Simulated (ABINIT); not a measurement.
# BeSe: NMR shielding calculation (part 1 of 2)

- system: BeSe (2 atoms in the cell)
- method: Kohn-Sham DFT of a periodic cell, PBEsol, JTH PAW PBE v2.0, no spin polarisation (ABINIT 10.8.3)

The structure derives from an entry of the Crystallography Open Database.

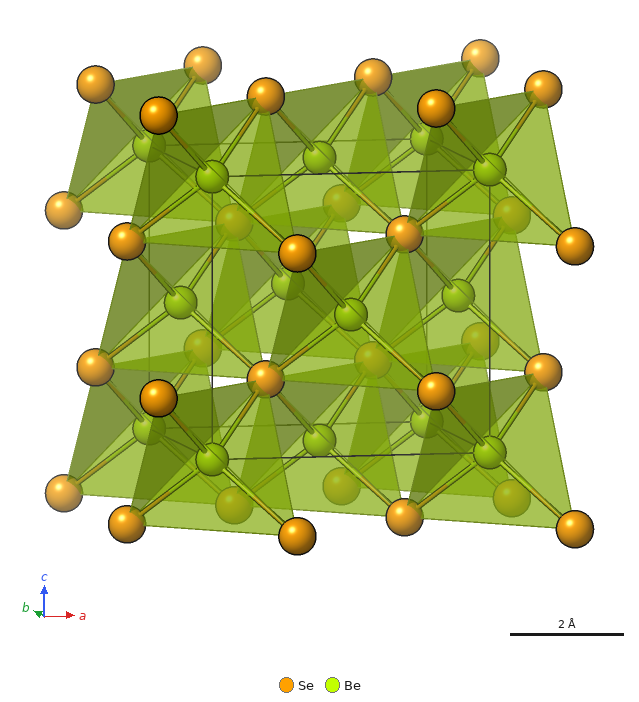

Figure 1. The input geometry (polyhedral view of the cell 4 times as large as that of the calculation, set on its symmetry axes, seen slightly off an axis; polyhedra are completed across the faces of the cell).

Input
```
# Datasets
ndtset 2

# Pseudopotentials
pp_dirpath "./"
pseudos "Se.GGA_PBE-JTH.xml, Be.GGA_PBE-JTH.xml"

# Structure
acell 3*1.0
rprim
     0.0000000000     4.7904557259     4.7904557259
     4.7904557259     0.0000000000     4.7904557259
     4.7904557259     4.7904557259     0.0000000000
ntypat 2
znucl 34 4
natom 2
typat 1 2
xred
            3/4            3/4            3/4
            0.0            0.0            0.0

# Plane-wave basis
ecut 435.382180 eV
pawecutdg 32.0

# k points
kptopt 3
ngkpt 4 4 4
nshiftk 4
shiftk
     0.5000000000     0.5000000000     0.5000000000
     0.5000000000     0.0000000000     0.0000000000
     0.0000000000     0.5000000000     0.0000000000
     0.0000000000     0.0000000000     0.5000000000
istwfk *1

# Exchange and correlation
ixc -116133

# Bands and occupations
nband 5
occopt 1

# SCF cycle
nstep 80
diemac 6.0

# Output
prteig 0
prtebands 0
prtden 0
prtpot 0

# Orbital magnetism
nsym 1
symmorphi 0
usexcnhat 0
pawcpxocc 2
optforces 0
optstress 0

# Dataset 1: ground state with a unit dipole along x
nucdipmom1
  1.0 0.0 0.0
  0.0 0.0 0.0
tolvrs1 1.0e-11

# Dataset 2: k derivatives and orbital moment
nucdipmom2
  1.0 0.0 0.0
  0.0 0.0 0.0
getwfk2 1
iscf2 -3
rfddk2 1
rfdir2 1 1 1
nqpt2 1
qpt2 0.0 0.0 0.0
tolwfr2 1.0e-18
orbmag2 2
prtwf2 0
```

Run on 1 thread of Arm Neoverse V2, 24 GiB of memory available, shared host.

Launched with:
```bash
abinit run.abi > log 2>&1
```

The program's output
```
.Version 10.8.3 of ABINIT
 DATASET    1 : space group P1 (#  1); Bravais aP (primitive triclinic)
================================================================================
 Values of the parameters that define the memory need for DATASET  1.
     intxc =       0    ionmov =       0      iscf =      17    lmnmax =       8
     lnmax =       4     mgfft =      27  mpssoang =       2    mqgrid =    3001
     natom =       2  nloc_mem =       2    nspden =       1   nspinor =       1
    nsppol =       1      nsym =       1    n1xccc =       1    ntypat =       2
    occopt =       1   xclevel =       2
       mpw =         678          nfft =       19683          nkpt =         256
 PAW method is used; the additional fine FFT grid is defined by:
   mgfftf=        36    nfftf =     46656
================================================================================
================================================================================

 DATASET    2 : space group P1 (#  1); Bravais aP (primitive triclinic)
================================================================================
 Values of the parameters that define the memory need for DATASET  2 (RF).
     intxc =       0      iscf =      -3    lmnmax =       8     lnmax =       4
     mgfft =      27  mpssoang =       2    mqgrid =    3001     natom =       2
  nloc_mem =       2    nspden =       1   nspinor =       1    nsppol =       1
      nsym =       1    n1xccc =       1    ntypat =       2    occopt =       1
   xclevel =       2
      nfft =       19683          nkpt =         256
================================================================================
================================================================================

--------------------------------------------------------------------------------
------------- Echo of variables that govern the present computation ------------
--------------------------------------------------------------------------------
 -outvars: echo values of preprocessed input variables --------
            acell      1.0000000000E+00  1.0000000000E+00  1.0000000000E+00 Bohr
              amu      7.89600000E+01  9.01218200E+00
           diemac      6.00000000E+00
             ecut      1.60000000E+01 Hartree
           getwfk1          0
           getwfk2          1
             iscf1         17
             iscf2         -3
              ixc     -116133
           jdtset        1    2
                       outvar_i_n : Printing only first  50 k-points.
           kptopt           3
         kptrlatt        4   -4    4     -4    4    4     -4   -4    4
          kptrlen      3.83236458E+01
            natom           2
            nband           5
           ndtset           2
            ngfft          27      27      27
          ngfftdg          36      36      36
             nkpt         256
             nqpt1          0
             nqpt2          1
            nstep          80
             nsym           1
           ntypat           2
        nucdipmom      1.0000000000E+00  0.0000000000E+00  0.0000000000E+00
                       0.0000000000E+00  0.0000000000E+00  0.0000000000E+00
        optdriver1          0
        optdriver2          1
        optforces           0
        optstress           0
           orbmag1          0
           orbmag2          2
        pawcpxocc           2
        pawecutdg      3.20000000E+01 Hartree
         pawxcdev           0
           prtden           0
        prtebands           0
           prteig           0
            prtwf1          1
            prtwf2          0
            rfddk1          0
            rfddk2          1
            rprim      0.0000000000E+00  4.7904557259E+00  4.7904557259E+00
                       4.7904557259E+00  0.0000000000E+00  4.7904557259E+00
                       4.7904557259E+00  4.7904557259E+00  0.0000000000E+00
           shiftk      5.00000000E-01  5.00000000E-01  5.00000000E-01
          spgroup           1
        symmorphi           0
           tolvrs1     1.00000000E-11
           tolvrs2     0.00000000E+00
           tolwfr1     0.00000000E+00
           tolwfr2     1.00000000E-18
            typat      1  2
        usexcnhat           0
           useylm           1
                       outvars : Printing only first  50 k-points.
           xangst      3.8024999974E+00  3.8024999974E+00  3.8024999974E+00
                       0.0000000000E+00  0.0000000000E+00  0.0000000000E+00
            xcart      7.1856835889E+00  7.1856835889E+00  7.1856835889E+00
                       0.0000000000E+00  0.0000000000E+00  0.0000000000E+00
             xred      7.5000000000E-01  7.5000000000E-01  7.5000000000E-01
                       0.0000000000E+00  0.0000000000E+00  0.0000000000E+00
            znucl       34.00000    4.00000

================================================================================

 chkinp: Checking input parameters for consistency, jdtset=   1.

 chkinp: Checking input parameters for consistency, jdtset=   2.

================================================================================
== DATASET  1 ==================================================================

--- !DatasetInfo
iteration_state: {dtset: 1, }
dimensions: {natom: 2, nkpt: 256, mband: 5, nsppol: 1, nspinor: 1, nspden: 1, mpw: 678, }
cutoff_energies: {ecut:  16.0, pawecutdg:  32.0, }
electrons: {nelect:   1.00000000E+01, charge:   0.00000000E+00, occopt:   1.00000000E+00, tsmear:   1.00000000E-02, }
meta: {optdriver: 0, ionmov: 0, optcell: 0, iscf: 17, paral_kgb: 0, }
...

 Real(R)+Recip(G) space primitive vectors, cartesian coordinates (Bohr,Bohr^-1):
 R(1)=  0.0000000  4.7904557  4.7904557  G(1)= -0.1043742  0.1043742  0.1043742
 R(2)=  4.7904557  0.0000000  4.7904557  G(2)=  0.1043742 -0.1043742  0.1043742
 R(3)=  4.7904557  4.7904557  0.0000000  G(3)=  0.1043742  0.1043742 -0.1043742
 Unit cell volume ucvol=  2.1986722E+02 bohr^3
 Angles (23,13,12)=  6.00000000E+01  6.00000000E+01  6.00000000E+01 degrees

 Coarse grid specifications (used for wave-functions):

 getcut: wavevector=  0.0000  0.0000  0.0000  ngfft=  27  27  27
         ecut(hartree)=     16.000   => boxcut(ratio)=   2.13451

 Fine grid specifications (used for densities):

 getcut: wavevector=  0.0000  0.0000  0.0000  ngfft=  36  36  36
         ecut(hartree)=     32.000   => boxcut(ratio)=   2.08675

--- Pseudopotential description ------------------------------------------------
- pspini: atom type   1  psp file is ./Se.GGA_PBE-JTH.xml
 Pseudopotential format is: paw10
 basis_size (lnmax)=  4 (lmn_size=  8), orbitals=   0   0   1   1
 Spheres core radius: rc_sph= 2.21132333
 Shapefunction is BESSEL type: shapef(r,l)=aa(1,l)*jl(q(1,l)*r)+aa(2,l)*jl(q(2,l)*r)
 Radius for shape functions =  2.00656599
 Compensation charge density is not taken into account in XC energy/potential

- pspini: atom type   2  psp file is ./Be.GGA_PBE-JTH.xml
 Pseudopotential format is: paw10
 basis_size (lnmax)=  4 (lmn_size=  8), orbitals=   0   0   1   1
 Spheres core radius: rc_sph= 1.60727588
 Shapefunction is SIN type: shapef(r)=[sin(pi*r/rshp)/(pi*r/rshp)]**2
 Radius for shape functions =  1.40108027
 Compensation charge density is not taken into account in XC energy/potential

   3.52033561E+02                                ecore*ucvol(ha*bohr**3)
--------------------------------------------------------------------------------

================================================================================

--- !BeginCycle
iteration_state: {dtset: 1, }
solver: {iscf: 17, nstep: 80, nline: 4, wfoptalg: 10, }
tolerances: {tolvrs: 1.00E-11, }
...

     iter   Etot(hartree)      deltaE(h)  residm     nres2
 ETOT  1  -23.978209137511    -2.398E+01 1.529E+01 1.514E+00
 ETOT  2  -24.320956106369    -3.427E-01 4.683E-03 2.946E-01
 ETOT  3  -24.320207814383     7.483E-04 4.411E-05 3.223E-02
 ETOT  4  -24.320229077690    -2.126E-05 2.848E-06 1.261E-03
 ETOT  5  -24.320239557949    -1.048E-05 1.099E-07 1.314E-04
 ETOT  6  -24.320241408631    -1.851E-06 5.771E-09 2.746E-06
 ETOT  7  -24.320241444161    -3.553E-08 4.558E-10 9.944E-08
 ETOT  8  -24.320241445683    -1.522E-09 1.483E-11 1.104E-08
 ETOT  9  -24.320241445770    -8.682E-11 2.827E-12 6.663E-10
 ETOT 10  -24.320241445778    -7.919E-12 8.290E-14 1.392E-10
 ETOT 11  -24.320241445779    -5.684E-13 1.241E-14 9.786E-12

 At SCF step   11       nres2   =  9.79E-12 < tolvrs=  1.00E-11 =>converged.

--- !ResultsGS
iteration_state: {dtset: 1, }
comment   : Summary of ground state results
lattice_vectors:
- [  0.0000000,   4.7904557,   4.7904557, ]
- [  4.7904557,   0.0000000,   4.7904557, ]
- [  4.7904557,   4.7904557,   0.0000000, ]
lattice_lengths: [   6.77473,    6.77473,    6.77473, ]
lattice_angles: [ 60.000,  60.000,  60.000, ] # degrees, (23, 13, 12)
lattice_volume:   2.1986722E+02
convergence: {deltae: -5.684E-13, res2:  9.786E-12, residm:  1.241E-14, diffor:  0.000E+00, }
etotal    :  -2.43202414E+01
entropy   :   0.00000000E+00
fermie    :   5.27070046E-02
cartesian_stress_tensor: null
pressure_GPa: null
xred      :
- [  7.5000E-01,   7.5000E-01,   7.5000E-01, Se]
- [  0.0000E+00,   0.0000E+00,   0.0000E+00, Be]
cartesian_forces: null
force_length_stats: {min: null, max: null, mean: null, }
...

 Integrated electronic density in atomic spheres:
 ------------------------------------------------
 Atom  Sphere_radius  Integrated_density
    1        2.21132          4.13493241
    2        1.60728          2.54616851

================================================================================

 ----iterations are completed or convergence reached----

 Mean square residual over all n,k,spin=   36.124E-16; max=  12.415E-15
 reduced coordinates (array xred) for    2 atoms
       0.750000000000      0.750000000000      0.750000000000
       0.000000000000      0.000000000000      0.000000000000
 rms dE/dt=  0.0000E+00; max dE/dt=  0.0000E+00; dE/dt below (all hartree)
    1       0.000000000000      0.000000000000      0.000000000000
    2       0.000000000000      0.000000000000      0.000000000000

 cartesian coordinates (angstrom) at end:
    1      3.80249999739944     3.80249999739944     3.80249999739944
    2      0.00000000000000     0.00000000000000     0.00000000000000
 length scales=  1.000000000000  1.000000000000  1.000000000000 bohr
              =  0.529177210544  0.529177210544  0.529177210544 angstroms
 Fermi (or HOMO) energy (hartree) =   0.05271   Average Vxc (hartree)=  -0.37086
 Eigenvalues (hartree) for nkpt= 256  k points:
 kpt#   1, nband=  5, wtk=  0.00391, kpt= -0.1250 -0.2500  0.0000 (reduced coord)
  -3.56885   -0.43684   -0.04665    0.01749    0.02478
 prteigrs : prtvol=0 or 1, do not print more k-points.
```
